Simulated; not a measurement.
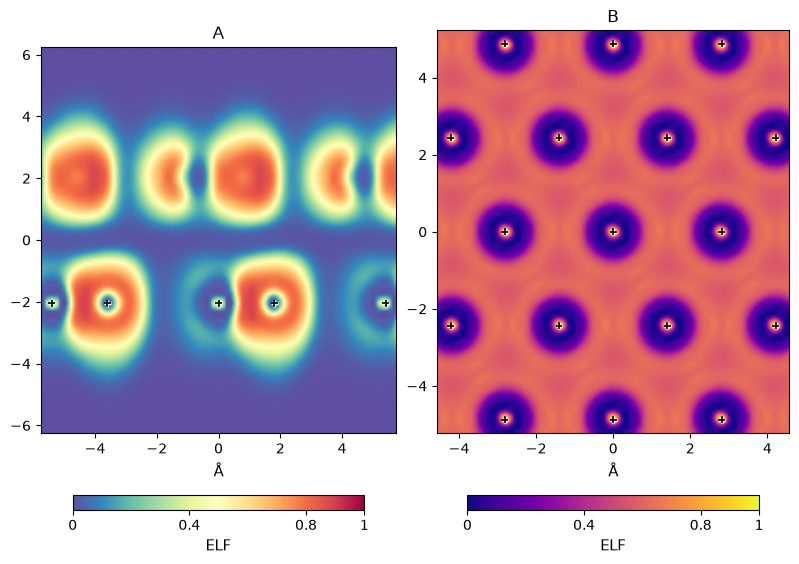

The ELF of 2 systems, each on a plane through atoms (crosses mark nuclei in the plane).

Level of theory: DFT PBE+D3(BJ), scalar-relativistic, plane waves, PAW.

System 1: AlN (slab), the (110) plane of the calculation cell, a cut from vacuum to vacuum. A point of a scan over the structure, not its minimum; PAW files of the earlier set (soft_1).

```
CELL_PARAMETERS angstrom
3.12109 0.00000 0.00000
-1.56054 2.70294 0.00000
0.00000 0.00000 17.50000
ATOMIC_POSITIONS crystal
Al 0.33333 0.66667 0.25714
N 0.66667 0.33333 0.25714
Al 0.33333 0.00000 0.49143
N 0.66667 0.66667 0.49143
```

System 2: Al, the (001) plane of the conventional cell. Space group C222₁; a point of a scan over the structure, not its minimum; a structure from a database of computed crystals, not necessarily the ambient phase; changed on purpose from its base cell (mode 4 frozen in at -0.607 Å, equal normal strain along x and y +0.0000); not relaxed (largest force 0.5 eV/Å); computed pressure about 3 GPa in this cell; PAW files of the earlier set (soft_1).

Question: Match each panel to its system.

Answer: Panel A is system 1, AlN: the plane holds Al and N. Al–N (1.80 Å): the ELF peaks at about 0.90 in the valence shell of N, 0.7 Å from its nucleus, and is about 0.90 at the midpoint. Panel B is system 2, Al: the plane holds Al. Al–Al (2.81 Å): the ELF peaks at about 0.65 between the atoms.

Of two timed runs behind this (PBE+D3(BJ) single point; inputs of 4 atoms), the shorter took 10 s of wall time and the longer 30 s, on 1 to 2 threads of Arm Neoverse N1 or Intel Xeon Platinum 8259CL (Skylake/Cascade Lake). Launch command of the longer: `dft run input.yaml --threads 2 --pin off --max-ram 4096MiB --backend cpu --events-out ev --progress --plain --runs-dir out`. The hosts were shared, and the program was a development build.
